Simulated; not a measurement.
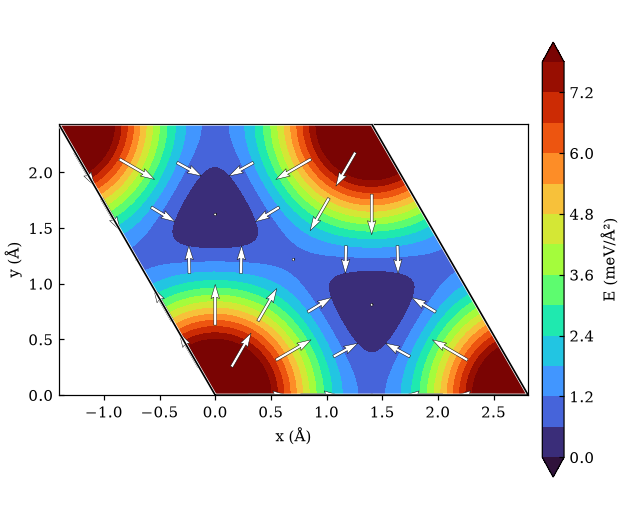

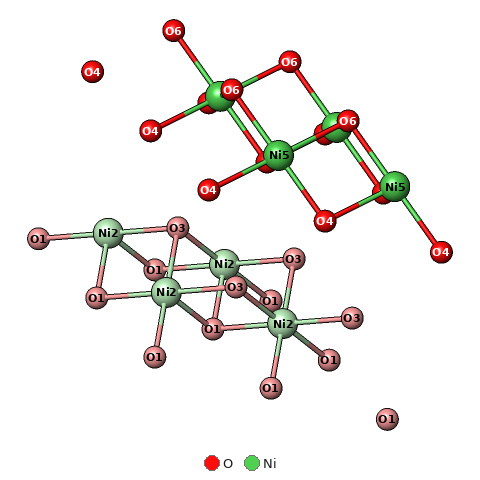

Energy landscape of a bilayer of two NiO₂ sheets (1T type), the upper one turned by 180 degrees about the normal (6 atoms in the cell). The upper layer of a bilayer is slid over the lower one; relaxed at each slide: nothing; the origin of the map has O4 above O3; the distance between the facing planes is held at 2.55 Å. Places are given modulo a cell vector. The map is drawn in real space over the plane of the slide. The scan uses a 6 × 6 grid; 7 points were computed and 29 follow by symmetry. Energies: meV/Å², counted from the lowest grid point. At a held distance the lowest stacking need not be the one that binds best once the distance relaxes. The calculation used DFT PBE+D3(BJ), scalar-relativistic, plane waves, PAW. Settings: cutoff 420 eV, k-mesh 12×12×1, gaussian smearing 0.05 eV, no spin polarisation.

Drawn: filled contours, arrows along the force (downhill), their lengths compressed, the outline of one cell of the plane, one colour for all values above the top of the scale. Between grid points the surface is interpolated. The second picture is the structure at the lowest point; the lower layer is drawn fainter.

### Summarise what can be read from the map.

The lowest grid point is at (2/6, 4/6) of the cell vectors; the map holds 2 wells of about this depth. The highest grid point, (0/6, 0/6) of the cell vectors, lies 10.6 meV/Å² above the lowest. On the interpolated surface the easiest way out of the lowest well to a well of about the same depth near (4/6, 2/6) of the cell vectors passes a barrier of about 1 meV/Å². Facing atoms of the upper layer at the lowest point: O above O of a deeper plane, the Ni behind them above O; at the highest: O above O, the Ni behind them above Ni.

The values on the grid:

| second ↓, first → | 0/6 | 1/6 | 2/6 | 3/6 | 4/6 | 5/6 |
| --- | --- | --- | --- | --- | --- | --- |
| 5/6 | 8.1 | 4.5 | 1.1 | 1.1 | 4.5 | 8.1 |
| 4/6 | 3.3 | 1.1 | 0.0 | 1.1 | 3.3 | 4.5 |
| 3/6 | 1.0 | 1.1 | 1.1 | 1.0 | 1.1 | 1.1 |
| 2/6 | 3.3 | 4.5 | 3.3 | 1.1 | 0.0 | 1.1 |
| 1/6 | 8.1 | 8.1 | 4.5 | 1.1 | 1.1 | 4.5 |
| 0/6 | 10.6 | 8.1 | 3.3 | 1.0 | 3.3 | 8.1 |

The input of one point:

```yaml
crystal:
  lattice:
    - [2.8111733836, 0.0, 0.0]
    - [-1.4055866918, 2.4345349769, 0.0]
    - [0.0, 0.0, 21.2823656967]
  atoms:
    - { symbol: O, position: [0.9966341118, 0.9932682237, 0.2114426593] }
    - { symbol: Ni, position: [0.3299656416, 0.6599312832, 0.2558734072] }
    - { symbol: O, position: [0.6632971714, 0.3265943427, 0.3003041551] }
    - { symbol: O, position: [0.9966305047, 0.9932610094, 0.420121662] }
    - { symbol: Ni, position: [1.6632989749, 1.3265979499, 0.4645524099] }
    - { symbol: O, position: [1.3299674452, 1.6599348904, 0.5089831577] }
basis:
  ecutwfc: 420
kpoints:
  mp_grid: { grid: [12, 12, 1] }
hamiltonian:
  xc: pbe
  dispersion: d3bj
scf:
  occupations: { method: gaussian, width: 0.05 }
output:
  forces: true
  eigenvalues: true
  write_density: true
  write_potential: true
  elf: true
  volumetric_format: npy
efield:
  axis: 3
  dipole_correction: true
  ramp_width: 0.04
```

The whole map (7 points run) took 8.1 min on 1 thread of Arm Neoverse N1 (shared host).
